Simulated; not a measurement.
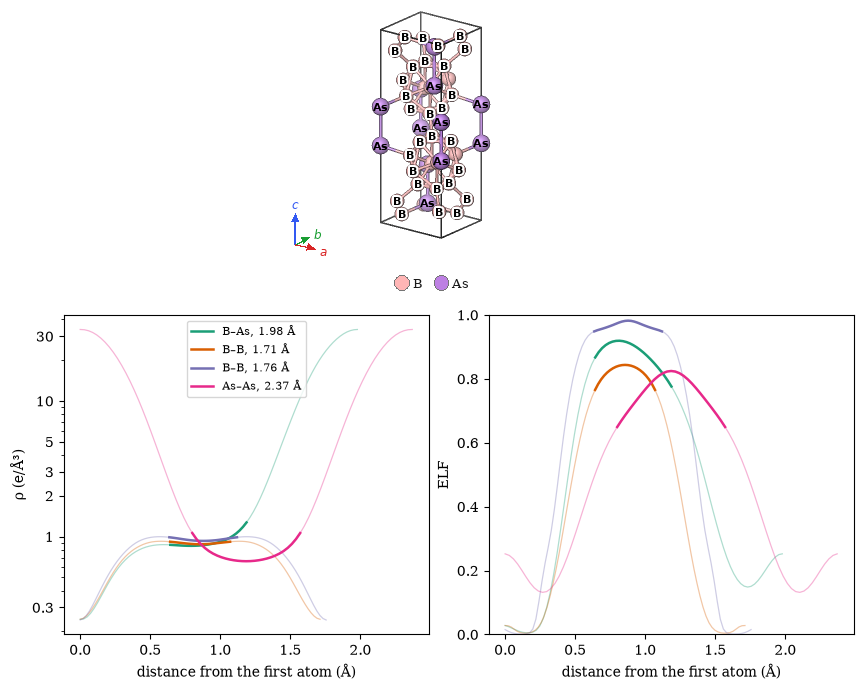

B6As. Valence pseudo-density and electron localisation function along straight lines between neighbouring atoms. Thin, pale parts lie inside the atomic spheres. The structure is drawn too.

Space group R-3m; a cell that goes back to a database of computed crystals (as listed there, or changed since), not necessarily the ambient phase.

All numbers below come from an electronic-structure code, DFT LDA, scalar-relativistic, plane waves, PAW.

In a PAW calculation such maps are meaningful between the atoms, not at the nuclei.

Q: What can be read from the curves?

A: B–As (1.98 Å): ρ is about 0.91 e/Å³ halfway; the ELF peaks at about 0.90 between the atoms.
B–B (1.71 Å): ρ at the midpoint is about 0.88 e/Å³; the ELF peaks at about 0.85 between the atoms.
B–B (1.76 Å): ρ at the midpoint is about 0.93 e/Å³; the ELF peaks at about 1 between the atoms.
As–As (2.37 Å): ρ is about 0.66 e/Å³ halfway; the ELF peaks at about 0.80 between the atoms, as expected for a covalent bond.

Run time: a run of the LDA cell relaxation behind this (14 atoms in its input) needed 38 s on 4 threads of Intel Xeon at 2.7 GHz, with a peak memory of 0.61 GiB. The host was shared, and the program was a development build.
